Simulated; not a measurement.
MgO

Input

```
crystal:
  lattice:
    - [1.4803365636, 0.8546727135, 19.7468084638]
    - [-1.4803365636, 0.8546727135, 19.7468084638]
    - [0.0, -1.709345427, 19.7468084638]
  atoms:
    - { symbol: Mg, position: [0.3756355028, 0.3756355028, 0.3756355028] }
    - { symbol: Mg, position: [0.6243644972, 0.6243644972, 0.6243644972] }
    - { symbol: Mg, position: [0.7923022651, 0.7923022651, 0.7923022651] }
    - { symbol: Mg, position: [0.2076977349, 0.2076977349, 0.2076977349] }
    - { symbol: Mg, position: [0.9153911685, 0.9153911685, 0.9153911685] }
    - { symbol: Mg, position: [0.0846088315, 0.0846088315, 0.0846088315] }
    - { symbol: Mg, position: [0.5, 0.5, 0.5] }
    - { symbol: Mg, position: [0.0, 0.0, 0.0] }
    - { symbol: O, position: [0.1461512394, 0.1461512394, 0.1461512394] }
    - { symbol: O, position: [0.8538487606, 0.8538487606, 0.8538487606] }
    - { symbol: O, position: [0.4384555602, 0.4384555602, 0.4384555602] }
    - { symbol: O, position: [0.5615444398, 0.5615444398, 0.5615444398] }
    - { symbol: O, position: [0.312877788, 0.312877788, 0.312877788] }
    - { symbol: O, position: [0.687122212, 0.687122212, 0.687122212] }
    - { symbol: O, position: [0.2691821748, 0.2691821748, 0.2691821748] }
    - { symbol: O, position: [0.7308178252, 0.7308178252, 0.7308178252] }
kpoints:
  mp_grid: { grid: [6, 6, 6] }
  band_path:
    path:
      - [0.0, 0.0, 0.0]
      - [0.5, 0.5, 0.5]
      - [0.8320844709, 0.1679155291, 0.5]
      - [0.5, -0.1679155291, 0.1679155291]
      - [0.5, 0.0, 0.0]
      - [0.3339577645, -0.3339577645, 0.0]
      - [0.6660422355, 0.0, 0.3339577645]
      - [0.5, 0.0, 0.5]
      - [-0.041667, 0.0, 0.03125]
    npoints: 1
hamiltonian:
  xc: pbe0
scf:
  occupations: { method: fixed }
  n_extra_bands: 8
output:
  forces: true
  stress: true
  eigenvalues: true
  write_density: true
  write_potential: true
  elf: true
  volumetric_format: npy
```

Below, planes, directions and counts refer to the conventional cell (a = 2.96 Å, b = 2.96 Å, c = 59.24 Å, α = 90.00°, β = 90.00°, γ = 120.00°).

Space group R-3m; a cell that goes back to a database of computed crystals (as listed there, or changed since), not necessarily the ambient phase; started from the database structure prototype, which need not be the ambient phase.

Level of theory: DFT, PBE0, plane waves, PAW.

Q: What will maps of the valence pseudo-density and electron localisation function show?

A: Mg–O (2.10 Å): the density is about 0.34 e/Å³ at the midpoint; the ELF peaks at about 0.85 in the valence shell of O, 0.6 Å from its nucleus, and is about 0.35 at the midpoint: a largely ionic contact.
Mg–O (2.14 Å): the density is about 0.32 e/Å³ at the midpoint; the ELF peaks at about 0.85 in the valence shell of O, 0.6 Å from its nucleus, and is about 0.35 at the midpoint; a largely ionic contact.

Q: Does the calculation give a band gap?

A: It is gapped, with a Kohn–Sham gap of 6.6 eV on the k-point mesh, an upper bound to the gap of this method.

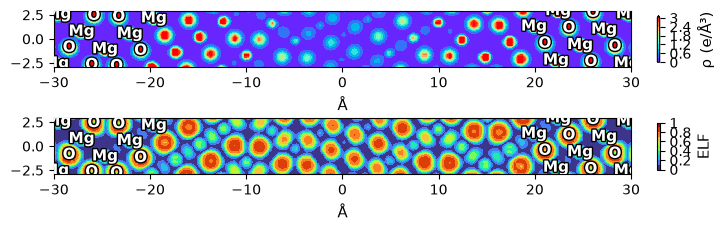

Computed valence pseudo-density and electron localisation function on the (111) plane of the conventional cell, in this order. Atoms just off the plane (Mg, 0.3 Å away and O, 0.3 Å away) can leave unmarked features too.

In a PAW calculation such maps are meaningful between the atoms, not at the nuclei.

The PBE0 single point behind this (16 atoms in its input) took 3.2 min on one NVIDIA H100 GPU, with 2 threads of AMD EPYC 7R13 (Zen 3). The host was shared with other jobs. The program was a development build.
